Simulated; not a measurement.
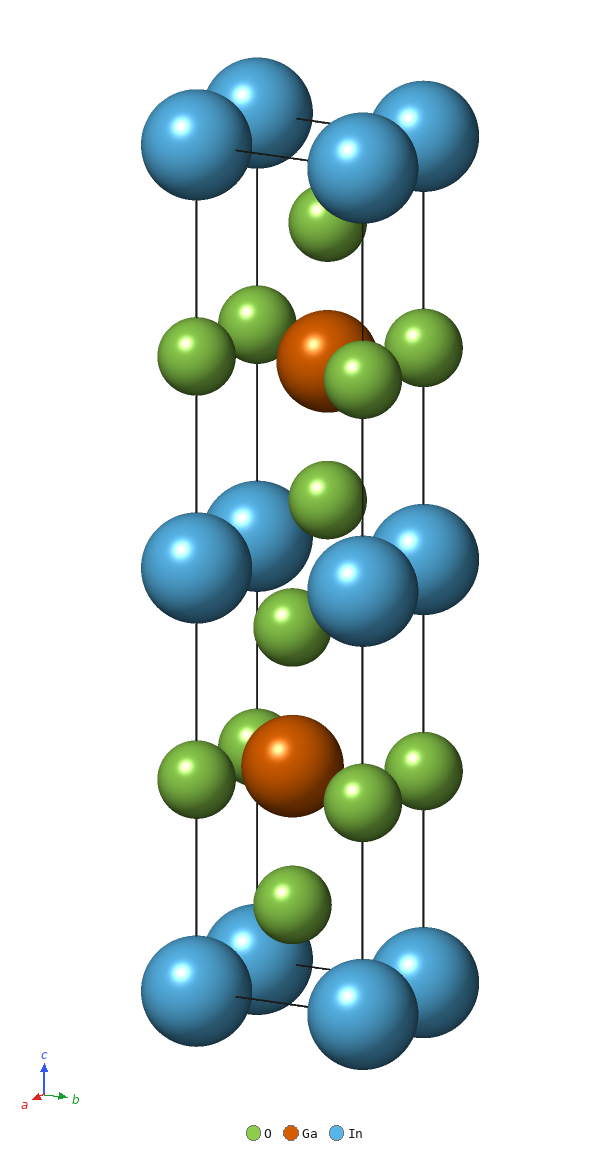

Structure drawing (spheres-only), viewed slightly off an axis. The lines enclose the simulation cell; boundary atoms appear with their images.

```
CELL_PARAMETERS angstrom
1.64051 2.84145 0.00000
-1.64051 2.84145 0.00000
0.00000 0.00000 11.93361
ATOMIC_POSITIONS crystal
O 0.33330 0.33340 0.08610
O 0.66660 0.66670 0.58610
O 0.33330 0.33340 0.41390
O 0.66670 0.66670 0.91390
O 0.00000 0.00000 0.25000
O 0.00000 0.00000 0.75000
Ga 0.33330 0.33340 0.25000
Ga 0.66660 0.66670 0.75000
In 0.00000 0.00000 0.00000
In 0.00000 0.00000 0.50000
```

Setup: DFT, PAW plane waves, PBE; wavefunction cutoff 420 eV, a 9×9×3 grid in reciprocal space, Fermi-Dirac smearing of 0.1 eV, no spin polarisation. The pressure of the cell is 15 GPa.

Question: Predict the Bader charges.

Answer: In +1.89 e; Ga +1.90 e; O -1.29 to -1.25 e.

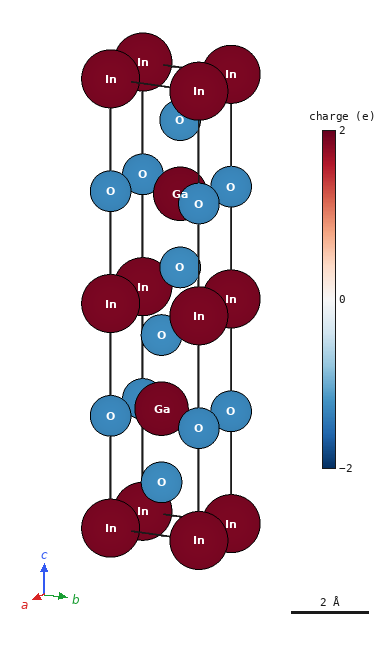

The atoms coloured by those charges.

Shown is a structure as deposited in the Crystallography Open Database, scaled to 97.4 % of the listed volume, as it stood before any relaxation. It went into a calculation with the program.

At this level of theory the cell isn't at rest (compressed, at 15 GPa), so its distances can differ from those at equilibrium, the more so the softer the solid.

The run behind this (10 atoms in its input) needed 90 s (wall time) on one thread (processor not recorded). The program was a development build.
